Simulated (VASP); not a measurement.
**Geometry relaxation, with input and output: Cu (part 2 of 2)**

Continued. System: Cu (1 atom in the cell). Method: Kohn-Sham DFT of a periodic cell, PBE, VASP PAW PBE potentials, materialsproject, no spin polarisation (VASP 6.6.1); cutoff 600 eV, 13×13×13 k-mesh, fermi-dirac of 0.05 eV. The structure derives from an entry of the Crystallography Open Database.

Geometry of the input (Å; fractional positions):
```
0.0000  1.8075  1.8075
1.8075  0.0000  1.8075
1.8075  1.8075  0.0000
Cu 0.0000  0.0000  0.0000
```

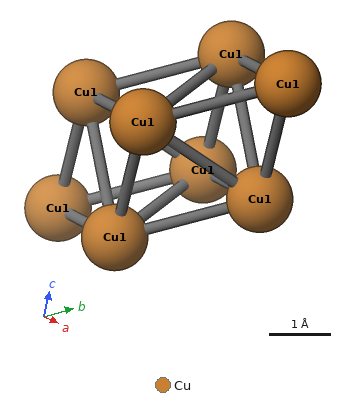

Fig. 1: The geometry at step 1 of the log (ball-and-stick view of the cell of the calculation, seen slightly off an axis; atoms are numbered from 1 in the order of the input).

## Parts of OUTCAR, continued
```
   k-points           NKPTS =     84   k-points in BZ     NKDIM =     84   number of bands    NBANDS=     12
   number of dos      NEDOS =    301   number of ions     NIONS =      1
   total plane-waves  NPLWV =   8000
   dimension x,y,z NGX =    20 NGY =   20 NGZ =   20
   dimension x,y,z NGXF=    40 NGYF=   40 NGZF=   40
   ions per type =               1
   NGX,Y,Z   is equivalent  to a cutoff of  13.01, 13.01, 13.01 a.u.
   NGXF,Y,Z  is equivalent  to a cutoff of  26.01, 26.01, 26.01 a.u.
 SYSTEM =  unknown system
   PREC   = accura    normal or accurate (medium, high low for compatibility)
   ISTART =      0    job   : 0-new  1-cont  2-samecut
   ICHARG =      2    charge: 1-file 2-atom 10-const
   ISPIN  =      1    spin polarized calculation?
   LNONCOLLINEAR =      F non collinear calculations
   LSORBIT =      F    spin-orbit coupling
   LASPH  =      T    aspherical Exc in radial PAW
   ENCUT  =  600.0 eV  44.10 Ry    6.64 a.u.   5.11  5.11  5.11*2*pi/ulx,y,z
   NELM   =    100;   NELMIN=  2; NELMDL= -5     # of ELM steps
   EDIFF  = 0.1E-05   stopping-criterion for ELM
   LREAL  =      F    real-space projection
   EDIFFG = -.2E-01   stopping-criterion for IOM
   NSW    =     60    number of steps for IOM
   IBRION =      2    ionic relax: 0-MD 1-quasi-New 2-CG
   NFREE  =      1    steps in history (QN), initial steepest desc. (CG)
   ISIF   =      3    stress and relaxation
   ISYM   =      2    0-nonsym 1-usesym 2-fastsym
   POTIM  = 0.5000    time-step for ionic-motion
   TEBEG  =    0.0;   TEEND  =   0.0 temperature during run
   PSTRESS=    0.0 pullay stress
   NELECT =      17.0000    total number of electrons
   NUPDOWN=      -1.0000    fix difference up-down
   EMIN   =  10.00;   EMAX   =-10.00  energy-range for DOS
   EFERMI =   0.00;   METHOD = LEGACY
   ISMEAR =    -1;   SIGMA  =   0.05  broadening in eV -4-tet -1-fermi 0-gaus
   EFERMI_NEDOS =   21; number of points for ismear=-14 and -15
   IALGO  =     38    algorithm
   IMIX   =      4    mixing-type and parameters
     AMIX     =   0.40;   BMIX     =  1.00
     AMIX_MAG =   1.60;   BMIX_MAG =  1.00
  volume/ion in A,a.u.               =      11.81        79.70
  Fermi-wavevector in a.u.,A,eV,Ry     =   1.848429  3.493025 46.486899  3.416691
  Thomas-Fermi vector in A             =   2.899047
   LORBIT       =      0    0 simple, 1 ext, 2 COOP (PROOUT), +10 PAW based schemes
   GGA     = PE    functional components
   LHFCALC =     F    Hartree Fock is set to
   AEXX    =    0.0000 exact exchange contribution
   IVDW    =     0    specifies the selected vdW correction
   LEPSILON=     F    determine dielectric tensor
   LRPA    =     F    only Hartree local field effects (RPA)
 conjugate gradient relaxation of ions
 non-spin polarized calculation
  energy-cutoff  :      600.00
  volume of cell :       11.81
 maximum number of plane-waves:       411
   NGX = 11   NGY = 11   NGZ = 11

--------------------------------------- Ionic step        1  -------------------------------------------

 number of electron      16.9999990 magnetization

 Free energy of the ion-electron system (eV)
  ---------------------------------------------------
  ext. energy  EPLUGINS =         0.00000000
  ---------------------------------------------------
  free energy    TOTEN  =        -3.75055231 eV

  energy without entropy =       -3.74783436  energy(sigma->0) =       -3.74919333

------------------------ aborting loop because EDIFF is reached ----------------------------------------

  FORCE on cell =-STRESS in cart. coord.  units (eV):
  Direction    XX          YY          ZZ          XY          YZ          ZX
  --------------------------------------------------------------------------------------
  -------------------------------------------------------------------------------------
  Total        0.0392561      0.0392561      0.0392561      0.0000000     -0.0000000      0.0000000
  in kB        5.3254130      5.3254130      5.3254130      0.0000000     -0.0000000      0.0000000
  external PRESSURE =       5.3254130 kB  Pullay stress =       0.0000000 kB

 VOLUME and BASIS-vectors are now :
 -----------------------------------------------------------------------------
  energy-cutoff  :      600.00
  volume of cell :       11.81
      direct lattice vectors                 reciprocal lattice vectors
     0.000000000  1.807500000  1.807500000    -0.276625173  0.276625173  0.276625173
     1.807500000  0.000000000  1.807500000     0.276625173 -0.276625173  0.276625173
     1.807500000  1.807500000  0.000000000     0.276625173  0.276625173 -0.276625173

 POSITION                                       TOTAL-FORCE (eV/Angst)
 -----------------------------------------------------------------------------------
      0.00000      0.00000      0.00000         0.000000      0.000000     -0.000000
 -----------------------------------------------------------------------------------
    total drift:                               -0.000000     -0.000000     -0.000000

  FREE ENERGIE OF THE ION-ELECTRON SYSTEM (eV)
  ---------------------------------------------------
  free  energy   TOTEN  =        -3.7505523084 eV

  energy  without entropy=       -3.7478343598  energy(sigma->0) =       -3.74919333

--------------------------------------- Ionic step        2  -------------------------------------------

 number of electron      16.9999985 magnetization

------------------------ aborting loop because EDIFF is reached ----------------------------------------

  FORCE on cell =-STRESS in cart. coord.  units (eV):
  Direction    XX          YY          ZZ          XY          YZ          ZX
  --------------------------------------------------------------------------------------
  -------------------------------------------------------------------------------------
  Total       -0.0366257     -0.0366257     -0.0366257     -0.0000000      0.0000000     -0.0000000
  in kB       -4.9404526     -4.9404526     -4.9404526     -0.0000000      0.0000000     -0.0000000
  external PRESSURE =      -4.9404526 kB  Pullay stress =       0.0000000 kB

 VOLUME and BASIS-vectors are now :
 -----------------------------------------------------------------------------
  energy-cutoff  :      600.00
  volume of cell :       11.88
      direct lattice vectors                 reciprocal lattice vectors
     0.000000000  1.810923081  1.810923081    -0.276102285  0.276102285  0.276102285
     1.810923081 -0.000000000  1.810923081     0.276102285 -0.276102285  0.276102285
     1.810923081  1.810923081 -0.000000000     0.276102285  0.276102285 -0.276102285

 POSITION                                       TOTAL-FORCE (eV/Angst)
 -----------------------------------------------------------------------------------
      1.81092      1.81092      3.62185        -0.000000     -0.000000      0.000000
 -----------------------------------------------------------------------------------
    total drift:                               -0.000000     -0.000000      0.000000

  FREE ENERGIE OF THE ION-ELECTRON SYSTEM (eV)
  ---------------------------------------------------
  free  energy   TOTEN  =        -3.7505933596 eV

  energy  without entropy=       -3.7478733140  energy(sigma->0) =       -3.74923334

--------------------------------------- Ionic step        3  -------------------------------------------

 number of electron      16.9999987 magnetization

 Free energy of the ion-electron system (eV)
  ---------------------------------------------------
  ext. energy  EPLUGINS =         0.00000000
  ---------------------------------------------------
  free energy    TOTEN  =        -3.75062153 eV

  energy without entropy =       -3.74790238  energy(sigma->0) =       -3.74926196

 E-fermi :   7.0289     XC(G=0): -13.1185     alpha+bet :-12.6253

 val. band max:        6.8421364018   @ k =   0.4615   0.2308   0.0000
 cond. band min:       7.0413724535   @ k =   0.4615   0.3077   0.0000
 fundamental gap:      0.1992360517
 Fermi energy:         7.0289422260

 k-point     1 :       0.0000    0.0000    0.0000
  band No.  band energies     occupation
      1     -63.0670      2.00000
      2     -63.0670      2.00000
      3     -63.0670      2.00000
      4      -2.5127      2.00000
      5       3.8507      2.00000
      6       3.8507      2.00000
      7       3.8507      2.00000
      8       4.6752      2.00000
      9       4.6752      2.00000
     10      29.5884      0.00000
     11      32.1951      0.00000
     12      32.1951      0.00000

 k-point     2 :       0.0769    0.0000    0.0000
  band No.  band energies     occupation
      1     -63.0721      2.00000
      2     -63.0673      2.00000
      3     -63.0673      2.00000
      4      -2.2978      2.00000
      5       3.8057      2.00000
      6       3.8908      2.00000
      7       3.8908      2.00000
      8       4.6601      2.00000
      9       4.6601      2.00000
     10      28.0777      0.00000
     11      30.4813      0.00000
     12      31.5454      0.00000

 k-point     3 :       0.1538    0.0000    0.0000
  band No.  band energies     occupation
      1     -63.0887      2.00000
      2     -63.0696      2.00000
      3     -63.0696      2.00000
      4      -1.6676      2.00000
      5       3.6952      2.00000
      6       3.9771      2.00000
      7       3.9771      2.00000
      8       4.6460      2.00000
      9       4.6460      2.00000
     10      24.1708      0.00000
     11      30.0421      0.00000
     12      30.6008      0.00000

 k-point     4 :       0.2308    0.0000    0.0000
  band No.  band energies     occupation
      1     -63.1128      2.00000
      2     -63.0732      2.00000
      3     -63.0732      2.00000
      4      -0.6801      2.00000
      5       3.5988      2.00000
      6       4.0139      2.00000
      7       4.0139      2.00000
      8       4.7199      2.00000
      9       4.7199      2.00000
     10      20.2251      0.00000
     11      29.5633      0.00000
     12      29.8540      0.00000

 k-point     5 :       0.3077    0.0000    0.0000
  band No.  band energies     occupation
      1     -63.1383      2.00000
      2     -63.0773      2.00000
      3     -63.0772      2.00000
      4       0.4927      2.00000
      5       3.6971      2.00000
      6       3.9588      2.00000
      7       3.9588      2.00000
      8       4.9049      2.00000
      9       4.9049      2.00000
     10      16.5656      0.00000
     11      28.9467      0.00000
     12      29.3562      0.00000

 [... the levels of 18 k-points are left out ...]

 k-point    24 :       0.4615    0.1538    0.0000
  band No.  band energies     occupation
      1     -63.1589      2.00000
      2     -63.0933      2.00000
      3     -63.0876      2.00000
      4       2.0352      2.00000
      5       3.4888      2.00000
      6       3.8541      2.00000
      7       4.1267      2.00000
      8       5.2618      2.00000
      9       6.5232      1.99992
     10      12.9010      0.00000
     11      23.7215      0.00000
     12      25.0569      0.00000

 [... further k-points ...]

------------------------ aborting loop because EDIFF is reached ----------------------------------------

  FORCE on cell =-STRESS in cart. coord.  units (eV):
  Direction    XX          YY          ZZ          XY          YZ          ZX
  --------------------------------------------------------------------------------------
  -------------------------------------------------------------------------------------
  Total       -0.0008639     -0.0008639     -0.0008639      0.0000000      0.0000000     -0.0000000
  in kB       -0.1167737     -0.1167737     -0.1167737      0.0000000      0.0000000     -0.0000000
  external PRESSURE =      -0.1167737 kB  Pullay stress =       0.0000000 kB

 VOLUME and BASIS-vectors are now :
 -----------------------------------------------------------------------------
  energy-cutoff  :      600.00
  volume of cell :       11.85
      direct lattice vectors                 reciprocal lattice vectors
     0.000000000  1.809645127  1.809645127    -0.276297265  0.276297265  0.276297265
     1.809645127 -0.000000000  1.809645127     0.276297265 -0.276297265  0.276297265
     1.809645127  1.809645127 -0.000000000     0.276297265  0.276297265 -0.276297265

 POSITION                                       TOTAL-FORCE (eV/Angst)
 -----------------------------------------------------------------------------------
      0.00000      0.00000     -0.00000         0.000000      0.000000      0.000000
 -----------------------------------------------------------------------------------
    total drift:                               -0.000000     -0.000000     -0.000000

  FREE ENERGIE OF THE ION-ELECTRON SYSTEM (eV)
  ---------------------------------------------------
  free  energy   TOTEN  =        -3.7506215296 eV

  energy  without entropy=       -3.7479023808  energy(sigma->0) =       -3.74926196

 reached required accuracy - stopping structural energy minimisation
```

## CONTCAR
```
Cu
   1.00000000000000
     0.0000000000000000    1.8096451272392451    1.8096451272392451
     1.8096451272392451   -0.0000000000000000    1.8096451272392451
     1.8096451272392451    1.8096451272392451   -0.0000000000000000
  Cu
     1
Direct
     0.0000000000000000    0.0000000000000000    0.0000000000000000

  0.00000000E+00  0.00000000E+00  0.00000000E+00
```

## Trajectory as extended XYZ (Å, eV, eV/Å), 3 frames, from step=0 to step=2
```
1
Lattice="0.0000 1.8075 1.8075 1.8075 0.0000 1.8075 1.8075 1.8075 0.0000" Properties=species:S:1:pos:R:3:forces:R:3 step=0 energy=-3.75055
Cu    0.0000    0.0000    0.0000    0.0000   0.0000   0.0000
1
Lattice="0.0000 1.8109 1.8109 1.8109 -0.0000 1.8109 1.8109 1.8109 -0.0000" Properties=species:S:1:pos:R:3:forces:R:3 step=1 energy=-3.75059
Cu    1.8109    1.8109    3.6218    0.0000   0.0000   0.0000
1
Lattice="0.0000 1.8096 1.8096 1.8096 -0.0000 1.8096 1.8096 1.8096 -0.0000" Properties=species:S:1:pos:R:3:forces:R:3 step=2 energy=-3.75062
Cu    0.0000    0.0000    0.0000    0.0000   0.0000   0.0000
```

The command was `mpirun -np 1 vasp_std > vasp.out`.
